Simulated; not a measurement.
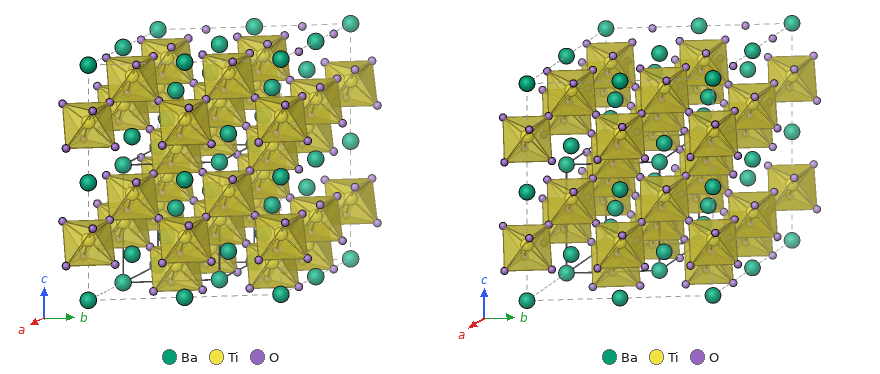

Polyhedra are drawn about Ti (bonds: O–Ti below 2.4 Å); other atoms are plain spheres. Two views of the same piece.

The compound is BaTiO₃ (space group R3m, No. 160), taken as a calculation's input that goes back to an entry of the Crystallography Open Database (an earlier step may have relaxed or displaced it).

### What figure surrounds each Ti atom, and what does it share with the other drawn polyhedra?

Ti: TiO6 octahedron, sharing corners with six neighbours.

### What is the connectivity of the polyhedra: isolated, groups, chains, layers or framework?

They form a three-dimensional framework of corner-sharing octahedra.

The PBE+U single point behind this took 11 s (wall time) on one thread of Intel Xeon Platinum 8259CL (Skylake/Cascade Lake). Shared host; development build.
